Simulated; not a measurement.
## Geometry relaxation of Mo$_{3}$HS$_{6}$ (part 1 of 4)

The run: geometry relaxation of Mo$_{3}$HS$_{6}$ (slab, 10 atoms in the cell). Method and program: DFT PBEsol, scalar-relativistic, plane waves, PAW, spin-polarised.

The structure derives from an entry of the Crystallography Open Database. The input holds or restrains some coordinates. It belongs to a series of runs on one base structure; here: H put at a top Mo site.

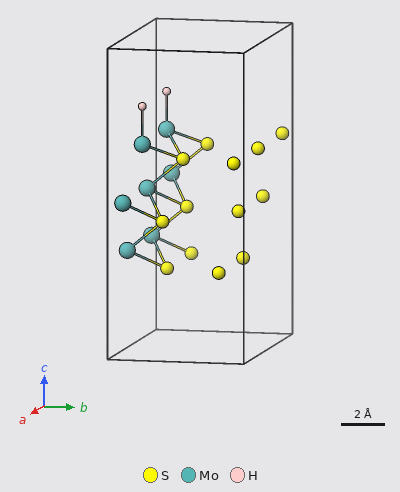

**Figure 1.** The structure as given in the input (ball-and-stick view of the 2 × 1 repeat of the cell, with the vacuum cut short, seen slightly off an axis). An atom can appear more than once, as a periodic image. Near neighbours in the periodic cell (some may lie outside the picture): S has 2 Mo at 2.39 Å; Mo has 6 S at 2.39 to 2.43 Å; S has 3 Mo at 2.35 to 2.43 Å; Mo has 1 H at 1.86 Å and 4 S at 2.35 Å; H has 1 Mo at 1.86 Å.

**Results in brief**

- outcome: converged under the restraints of the input
- electrons treated: 79
- free energy: −20021.9012 eV
- work function, top face: 5.17 eV
- work function, bottom face: 6.16 eV
- Fermi energy: −0.498 eV
- gap on the k-point mesh: none (metallic)
- net moment of the cell: 0.48 μB
- integrated absolute moment: 0.57 μB
- final volume: 509.00 Å³
- work function (upper face): 5.17 eV
- largest force (length of the vector) at the end, held atoms and coordinates included: 0.611 eV/Å
- hardware: 2 threads of Arm Neoverse V1, 24 GiB of memory available, shared host
- wall time: 18 min (CPU time 35 min)
- peak memory: 1.2 GiB

Warnings of the run: the exchange-correlation potential is rough where the density is thin.

**Input file**
```yaml
crystal:
  lattice:
    - [3.1431208318, 0.0, 0.0]
    - [-1.5715604159, 6.3484649833, 0.0]
    - [0.0, 0.0, 25.5089154047]
  atoms:
    - { symbol: S, position: [0.1419093218, 0.2838186435, 0.3332168328] }
    - { symbol: S, position: [0.8989910953, 0.7979821907, 0.3506770702] }
    - { symbol: Mo, position: [0.5306428742, 0.0612857485, 0.3771528413] }
    - { symbol: S, position: [0.6725497414, 0.3450994829, 0.4388300154] }
    - { symbol: S, position: [0.4296315151, 0.8592630302, 0.4562902528] }
    - { symbol: Mo, position: [0.0614512492, 0.1229821316, 0.4836436684] }
    - { symbol: S, position: [0.2059532757, 0.4121474267, 0.5462828999] }
    - { symbol: S, position: [0.9590953641, 0.9183466498, 0.5641041816] }
    - { symbol: Mo, position: [0.5909650003, 0.182115076, 0.5838159841] }
    - { symbol: H, position: [0.5909650003, 0.182115076, 0.6567316675], spin: 1.0 }
basis:
  ecutwfc: 420
kpoints:
  mp_grid: { grid: [9, 4, 1] }
hamiltonian:
  xc: pbesol
scf:
  occupations: { method: gaussian, width: 0.05 }
output:
  forces: true
  eigenvalues: true
  populations: true
  write_density: true
  write_potential: true
  elf: true
  volumetric_format: npy
magnetization:
  spin_polarized: true
relax:
  adjacent_minimum: "off"
  f_tol: 0.03
  max_steps: 70
  constraints: [{ sites: [0, 1, 2, 3, 4] }]
efield:
  axis: 3
  dipole_correction: true
  ramp_width: 0.04
```

Launched with:
```bash
dft run input.yaml --threads 2 --pin off --max-ram 5120MiB --backend cpu --events-out ev --progress --plain --runs-dir out
```

**The program's output**
```
Engine: dft, aarch64-unknown-linux-gnu
Pseudopotentials: kind: paw
Pseudopotential: S, paw, valence charge 6, recommended cutoff 420 eV (normal), S.paw
Pseudopotential: Mo, paw, valence charge 14, recommended cutoff 420 eV (normal), Mo.paw
Pseudopotential: H, paw, valence charge 1, recommended cutoff 420 eV (normal), H.paw
Functional definition: PBEsol
  exchange = pbesol_x
  correlation = pbesol_c
Crystal: 10 atoms, lattice volume = 509.005 Å³
Basis set: ecut = 420 eV, 9909 PW (Γ), exchange–correlation on 48×90×360 points (8 copies of the dense FFT grid, shifted against one another)
Bands: 50, of which v1, the nominal top of the filled ones, is band 40 counted from 1 (39 counted from 0)
Symmetry: 1 space group operations
k-points: 19 of 36 (time reversal used)
Non-local potential: S, projectors of the file, l = 0: 2, l = 1: 2, l = 2: 2
Non-local potential: Mo, projectors of the file, l = 0: 3, l = 1: 2, l = 2: 2, l = 3: 1
Non-local potential: H, projectors of the file, l = 0: 2, l = 1: 1
PAW form: soft (Blöchl's): semilocal exchange-correlation on the pseudo side does not see the compensation charge
PAW frozen core: S, regenerated for the run's functional, and the local potential with it (the file was generated under x = pbe(κ = 0.804, μ = 0.2195149727645171), c = pbe(β = 0.06672455060314922))
PAW frozen core: Mo, regenerated for the run's functional, and the local potential with it (the file was generated under x = pbe(κ = 0.804, μ = 0.2195149727645171), c = pbe(β = 0.06672455060314922))
PAW one-centre angular grid: S, 110 points (default); XC on 64 Gauss nodes
PAW one-centre angular grid: Mo, 590 points (default); XC on 64 Gauss nodes
PAW one-centre angular grid: H, 110 points (default); XC on 64 Gauss nodes
Initial density: superposition of atomic densities (neutral atoms: chi_scale 0, normalization atom)
Starting moments: Σ|m| = 1 μB on 1 of 10 sites
Initial wavefunctions: pseudopotential atomic-orbital guess
Functional: x = pbesol(κ = 0.804, μ = 0.12345679012345678), c = pbesol(β = 0.046)
```
